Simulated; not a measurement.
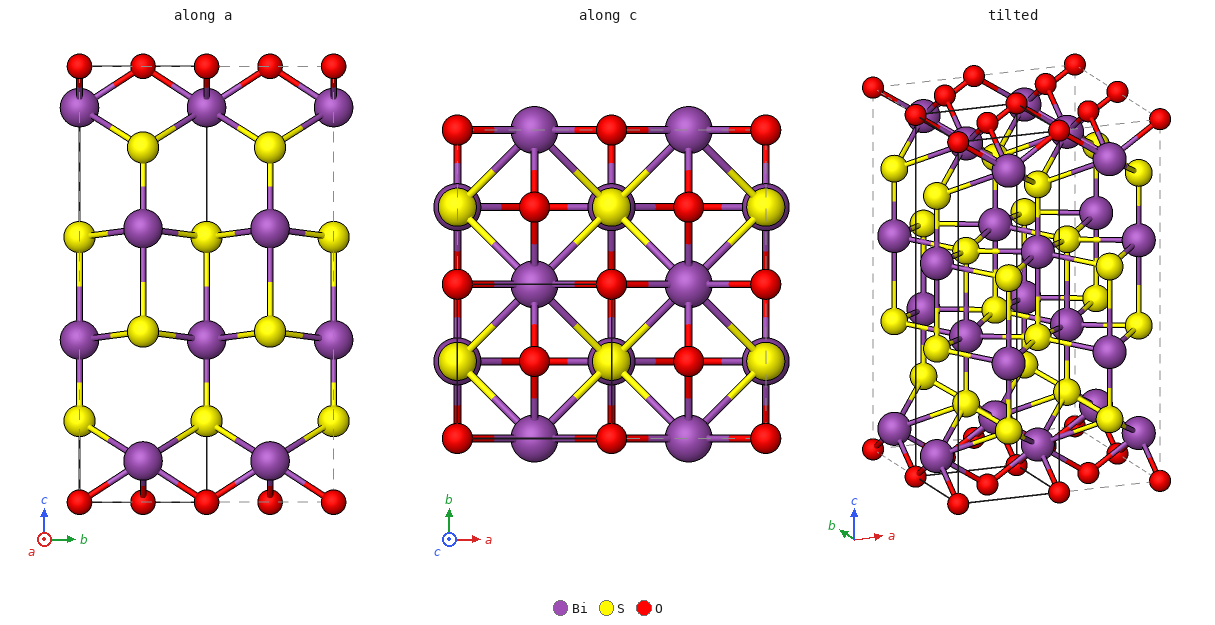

Ball-and-stick representation of a periodic structure, projected along the a axis, along the c axis and slightly off an axis. The conventional unit cell (solid box) is repeated to 2×2×1 cells. Cell: a = 3.888 Å, b = 3.888 Å, c = 13.339 Å, α = 90.00°, β = 90.00°, γ = 90.00°.

Notes on the structure:

- Chemical formula Bi$_{2}$S$_{2}$O.
- Symmetry: P4/nmm (No. 129), primitive tetragonal lattice.
- It has 10 atoms to the cell (4 Bi, 4 S, 2 O).
- The S atoms are each bonded to five Bi at about 2.5 to 3.1 Å. The O atoms are each bonded to four Bi in a tetrahedral arrangement at about 2.3 Å. Bi takes two kinds of site: 2c with six S in a distorted octahedral arrangement at about 2.5 to 3.1 Å; 2c with four S and four O (about 3.0 Å to S, 2.3 Å to O).
- The bonds build a three-dimensional framework.

The cell started as a structure listed in the Materials Project. It was relaxed at fixed volume with the program, DFT PBEsol, scalar-relativistic, plane waves, PAW.

At this level of theory the run's own cell isn't at rest (compressed, at 5 GPa), so its distances can differ from those at equilibrium, the more so the softer the solid.

Cost: a run of the PBEsol fixed-volume relaxation behind this (10 atoms in its input) took 22 s of wall time on 2 threads of AMD EPYC 9R45 (Zen 5), with a peak memory of 0.71 GiB. Command: `dft run input.yaml --threads 2 --pin off --max-ram 5120MiB --backend cpu --events-out ev --progress --plain --runs-dir out`. The host was shared, and the program was a development build.
